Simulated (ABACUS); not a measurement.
**Electronic-structure run, with input and output: Cu (part 2 of 2)**

Cu (Fm-3m, 1 atom in the cell); Kohn-Sham DFT of a periodic cell, rPW86PBE, SPMS ONCV 1.0 PBE, no spin polarisation (ABACUS 3.10.1); cutoff 1251.72 eV, 10×10×10 k-mesh, fermi-dirac of 0.05 eV. The structure derives from an entry of the Crystallography Open Database.

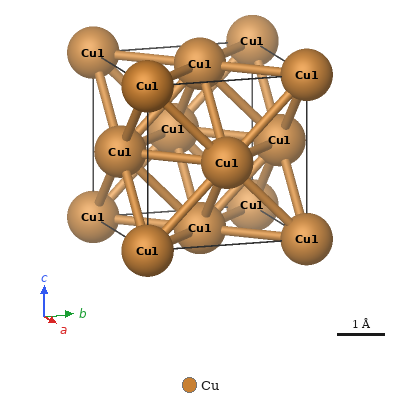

**Figure 1.** The structure (ball-and-stick view of the cell 4 times as large as that of the calculation, set on its symmetry axes, seen slightly off an axis; atoms are numbered from 1 in the order of the input).

What the program printed, continued:
```
----------------------------------------------------------
     Energy           Rydberg                 eV
----------------------------------------------------------
 E_KohnSham     -365.4337651715      -4971.9814479257
 E_Harris       -365.5701624144      -4973.8372276210
 E_Fermi        1.3329427899         18.1356170500
----------------------------------------------------------

 PW ALGORITHM --------------- ION=   1  ELEC=   5--------------------------------

 Density error is 6.79475591062e-05
                          Error Threshold = 4.83417727179e-07
----------------------------------------------------------
     Energy           Rydberg                 eV
----------------------------------------------------------
 E_KohnSham     -365.4337392714      -4971.9810955369
 E_Harris       -365.5493129728      -4973.5535564152
 E_Fermi        1.3327598766         18.1331283869
----------------------------------------------------------

 PW ALGORITHM --------------- ION=   1  ELEC=   6--------------------------------

 Density error is 8.24853634028e-07
                          Error Threshold = 3.57618732138e-07
----------------------------------------------------------
     Energy           Rydberg                 eV
----------------------------------------------------------
 E_KohnSham     -365.4337489474      -4971.9812271863
 E_Harris       -365.4487248334      -4972.1849845688
 E_Fermi        1.3317670415         18.1196201725
----------------------------------------------------------

 PW ALGORITHM --------------- ION=   1  ELEC=   7--------------------------------

 Density error is 7.40618349341e-08
                          Error Threshold = 4.34133491594e-09
----------------------------------------------------------
     Energy           Rydberg                 eV
----------------------------------------------------------
 E_KohnSham     -365.4337492015      -4971.9812306438
 E_Harris       -365.4321557131      -4971.9595501213
 E_Fermi        1.3315525110         18.1167013353
----------------------------------------------------------

 PW ALGORITHM --------------- ION=   1  ELEC=   8--------------------------------

 Density error is 1.81490966295e-09
                          Error Threshold = 3.89799131232e-10
----------------------------------------------------------
     Energy           Rydberg                 eV
----------------------------------------------------------
 E_KohnSham     -365.4337492112      -4971.9812307756
 E_KS(sigma->0) -365.4335774033      -4971.9788932089
 E_Harris       -365.4334849975      -4971.9776359636
 E_band         -24.4179724879       -332.2235594430
 E_one_elec     -181.0447572108      -2463.2402910930
 E_Hartree      101.5327524886       1381.4239674691
 E_xc           -43.6365230270       -593.7053540754
 E_Ewald        -242.2848778462      -3296.4548779428
 E_entropy(-TS) -0.0003436158        -0.0046751334
 E_descf        0.0000000000         0.0000000000
 E_exx          0.0000000000         0.0000000000
 E_Fermi        1.3315774751         18.1170409904
----------------------------------------------------------

 charge density convergence is achieved
 final etot is -4971.9812308 eV
 EFERMI = 18.11704099 eV
The vacuum level is 18.101680446 eV

 STATE ENERGY(eV) AND OCCUPATIONS    NSPIN == 1
 1/47 kpoint (Cartesian) = 0.0000 0.0000 0.0000 (311 pws)
       1       -94.2923     0.00200000
       2       -51.7290     0.00200000
       3       -51.7290     0.00200000
       4       -51.7290     0.00200000
       5        8.78904     0.00200000
       6        15.1893     0.00200000
       7        15.1893     0.00200000
       8        15.1893     0.00200000
       9        16.0315     0.00200000
      10        16.0315     0.00200000
      11        41.0695        0.00000
      12        43.3944        0.00000
      13        43.3944        0.00000
      14        43.3944        0.00000
      15        45.9454        0.00000
      16        45.9454        0.00000
      17        45.9454        0.00000
      18        49.7368        0.00000
      19        54.5102        0.00000
      20        54.5102        0.00000

 2/47 kpoint (Cartesian) = 0.070711 0.070711 0.070711 (306 pws)
       1       -94.2909      0.0160000
       2       -51.7394      0.0160000
       3       -51.7306      0.0160000
       4       -51.7306      0.0160000
       5        9.15188      0.0160000
       6        15.1147      0.0160000
       7        15.2547      0.0160000
       8        15.2547      0.0160000
       9        16.0085      0.0160000
      10        16.0085      0.0160000
      11        38.3357        0.00000
      12        41.6994        0.00000
      13        42.4892        0.00000
      14        42.4892        0.00000
      15        47.3697        0.00000
      16        47.3697        0.00000
      17        47.9038        0.00000
      18        51.6627        0.00000
      19        51.6627        0.00000
      20        52.0311        0.00000

 3/47 kpoint (Cartesian) = 0.14142 0.14142 0.14142 (305 pws)
       1       -94.2874      0.0160000
       2       -51.7665      0.0160000
       3       -51.7346      0.0160000
       4       -51.7346      0.0160000
       5        10.1941      0.0160000
       6        14.9642      0.0160000
       7        15.3529      0.0160000
       8        15.3529      0.0160000
       9        16.0301      0.0160000
      10        16.0301      0.0160000
      11        33.1303        0.00000
      12        41.2345        0.00000
      13        41.3675        0.00000
      14        41.3675        0.00000
      15        47.8377        0.00000
      16        47.9612        0.00000
      17        47.9612        0.00000
      18        50.7244        0.00000
      19        50.7244        0.00000
      20        55.7295        0.00000

 4/47 kpoint (Cartesian) = 0.21213 0.21213 0.21213 (307 pws)
       1       -94.2830      0.0160000
       2       -51.7998      0.0160000
       3       -51.7397      0.0160000
       4       -51.7397      0.0160000
       5        11.6849      0.0160000
       6        15.0081      0.0160000
       7        15.3092      0.0160000
       8        15.3092      0.0160000
       9        16.2418      0.0160000
      10        16.2418      0.0160000
      11        28.2663        0.00000
      12        40.4814        0.00000
      13        40.6186        0.00000
      14        40.6186        0.00000
      15        45.6017        0.00000
      16        45.6017        0.00000
      17        48.0059        0.00000
      18        54.1015        0.00000
      19        54.1015        0.00000
      20        58.3646        0.00000

 5/47 kpoint (Cartesian) = 0.28284 0.28284 0.28284 (306 pws)
       1       -94.2795      0.0160000
       2       -51.8268      0.0160000
       3       -51.7438      0.0160000
       4       -51.7438      0.0160000
       5        12.8272      0.0160000
       6        15.2046      0.0160000
       7        15.2046      0.0160000
       8        15.9470      0.0160000
       9        16.4995      0.0160000
      10        16.4995      0.0160000
      11        24.1176    1.21404e-54
      12        39.7835        0.00000
      13        40.2411        0.00000
      14        40.2411        0.00000
      15        43.9403        0.00000
      16        43.9403        0.00000
      17        48.3104        0.00000
      18        58.1983        0.00000
      19        58.1983        0.00000
      20        61.5699        0.00000

 6/47 kpoint (Cartesian) = 0.35355 0.35355 0.35355 (311 pws)
       1       -94.2781     0.00800000
       2       -51.8370     0.00800000
       3       -51.7453     0.00800000
       4       -51.7453     0.00800000
       5        13.0931     0.00800000
       6        15.1582     0.00800000
       7        15.1582     0.00800000
       8        16.6088     0.00800000
       9        16.6088     0.00800000
      10        17.1903     0.00800000
      11        21.9082    9.41518e-36
      12        39.5115        0.00000
      13        40.1403        0.00000
      14        40.1403        0.00000
      15        43.3417        0.00000
      16        43.3417        0.00000
      17        48.4409        0.00000
      18        61.7365        0.00000
      19        61.7365        0.00000
      20        63.8073        0.00000

[... levels at 41 further k points ...]

------------------------------------------------------------------------------------------
 TOTAL-FORCE (eV/Angstrom)
------------------------------------------------------------------------------------------
                       Cu1         0.0000000000         0.0000000000         0.0000000000
------------------------------------------------------------------------------------------

----------------------------------------------------------------
 TOTAL-STRESS (KBAR)
----------------------------------------------------------------
        75.3723143041        -0.0000000000        -0.0000000000
        -0.0000000000        75.3723143041         0.0000000000
        -0.0000000000         0.0000000000        75.3723143041
----------------------------------------------------------------
 TOTAL-PRESSURE: 75.372314 KBAR

 --------------------------------------------
 !FINAL_ETOT_IS -4971.9812307756246810 eV
 --------------------------------------------
```

Standard output:
```
ABACUS v3.10.1

               Atomic-orbital Based Ab-initio Computation at UStc

 dft_functional readin is: GGA_X_RPW86+GGA_C_PBE
 dft_functional in pseudopot file is: PBE
 Please make sure this is what you need

%%%%%%%%%%%%%%%%%%%%%%%%%%%%%%%%%%%%%%%%%%%%%%%%%%%%%%%%%%%%%%%%%%%%%%%%%%%%%%%%%%%%%%%%%%%%%%%%%%%%%%%%%
 Warning: the number of valence electrons in pseudopotential > 11 for Cu: [Ar] 3d10 4s1
 Pseudopotentials with additional electrons can yield (more) accurate outcomes, but may be less efficient.
 If you're confident that your chosen pseudopotential is appropriate, you can safely ignore this warning.
%%%%%%%%%%%%%%%%%%%%%%%%%%%%%%%%%%%%%%%%%%%%%%%%%%%%%%%%%%%%%%%%%%%%%%%%%%%%%%%%%%%%%%%%%%%%%%%%%%%%%%%%%

 UNIFORM GRID DIM        : 30 * 30 * 30
 UNIFORM GRID DIM(BIG)   : 30 * 30 * 30
func,idGGA_X_RPW86 144
func,idGGA_C_PBE 130
 ---------------------------------------------------------
 Self-consistent calculations for electrons
 ---------------------------------------------------------
 SPIN    KPOINTS         PROCESSORS  THREADS
 1       47              4           4
 ---------------------------------------------------------
 Use plane wave basis
 ---------------------------------------------------------
 ELEMENT NATOM       XC
 Cu      1
 ---------------------------------------------------------
 Initial plane wave basis and FFT box
 ---------------------------------------------------------
 -------------------------------------------
 SELF-CONSISTENT :
 -------------------------------------------
 START CHARGE      : atomic
 ITER       ETOT/eV          EDIFF/eV         DRHO
 DA1     -4.97066560e+03   0.00000000e+00   2.0709e-01
 DA2     -4.97143262e+03  -7.67021490e-01   2.2057e-01
 DA3     -4.97197484e+03  -5.42216645e-01   2.2049e-04
 DA4     -4.97198145e+03  -6.60816118e-03   9.1849e-05
 DA5     -4.97198110e+03   3.52388788e-04   6.7948e-05
 DA6     -4.97198123e+03  -1.31649455e-04   8.2485e-07
 DA7     -4.97198123e+03  -3.45746349e-06   7.4062e-08
 DA8     -4.97198123e+03  -1.31820433e-07   1.8149e-09
----------------------------------------------------------------
 TOTAL-STRESS (KBAR)
----------------------------------------------------------------
        75.3723143041        -0.0000000000        -0.0000000000
        -0.0000000000        75.3723143041         0.0000000000
        -0.0000000000         0.0000000000        75.3723143041
----------------------------------------------------------------
 TOTAL-PRESSURE: 75.372314 KBAR
```

The run was set up as follows.

The input:
```
INPUT_PARAMETERS
suffix              Cu
calculation         scf
basis_type          pw
pseudo_dir          ./
symmetry            1
dft_functional      GGA_X_RPW86+GGA_C_PBE
ecutwfc             92
pseudo_rcut         7
nspin               1
nbands              20
ks_solver           dav
smearing_method     fd
smearing_sigma      0.00367493
scf_thr             1e-08
scf_nmax            100
mixing_type         broyden
mixing_beta         0.7
cal_force           1
cal_stress          1
out_chg             1
out_pot             2
out_elf             1
```

File STRU:
```
ATOMIC_SPECIES
Cu 63.5460 29_Cu_19_1.7_1.9_pbe_n_v1.0.upf

LATTICE_CONSTANT
4.8305009387

LATTICE_VECTORS
0.0000000000 0.7071067812 0.7071067812
0.7071067812 0.0000000000 0.7071067812
0.7071067812 0.7071067812 0.0000000000

ATOMIC_POSITIONS
Cartesian

Cu
0.0
1
0.0000000000 0.0000000000 0.0000000000 1 1 1
```

File KPT:
```
K_POINTS
0
Gamma
10 10 10 0 0 0
```

Run as:
```bash
OMP_NUM_THREADS=1 mpirun -np 4 abacus > log
```

Results in brief:

```csv
quantity,value
outcome,converged
space group (tolerance 0.01 Å),Fm-3m (225)
electrons treated,19
free energy,−4971.9812 eV
Fermi energy of the self-consistent step,18.117 eV
gap on the k-point mesh,none (metallic)
pressure,7.54 GPa
largest force (length of the vector),under 0.001 eV/Å
hardware,"4 threads of Intel Xeon @ 2.50GHz (Skylake/Cascade Lake), 12 GiB of memory available, shared host"
```

The cell is under a pressure of 7.5 GPa at this level, so it is not at its volume of zero pressure.
